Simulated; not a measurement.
System: AlP (space group F-43m).

Calculation: plane-wave DFT, no spin polarisation; energies at scaled volumes of the given cell, shape and fractions fixed, counted from the fit's minimum, third-order Birch-Murnaghan fit. All runs: no spin polarisation.

```tsv
setting	value
k mesh	8×8×8
occupations	Fermi–Dirac
smearing width	0.05 eV
potentials	built-in PAW
wave cutoff	420 eV
density cutoff	1680 eV
```

Describe the result: the pressure against volume, with one curve for each functional. The cases: LDA; PBE.

The fitted equilibrium volumes, smallest first, are LDA 20.056, PBE 20.885 Å³/atom. The fitted bulk moduli, smallest first, are PBE 82.7, LDA 90.1 GPa. For LDA, the pressure falls from 5.26 GPa at volume 19.03 Å³/atom to −5.30 GPa at 21.46 Å³/atom, and changes sign near 20.06 Å³/atom. For PBE, the pressure falls from 9.31 GPa at volume 19.03 Å³/atom to −2.12 GPa at 21.46 Å³/atom, and changes sign near 20.89 Å³/atom.

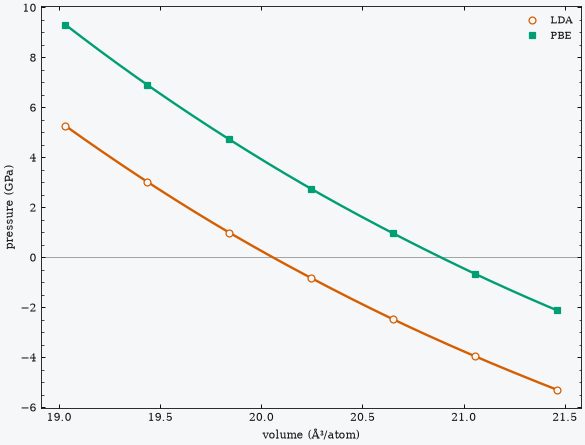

Time and hardware: 16 timed runs behind this (inputs of 2 atoms) took 0.84 to 6.6 s of wall time each (median 0.89 s), on one thread of Intel Xeon at 2.3 GHz. The hosts were shared, so the times are rough. The program was a development build.
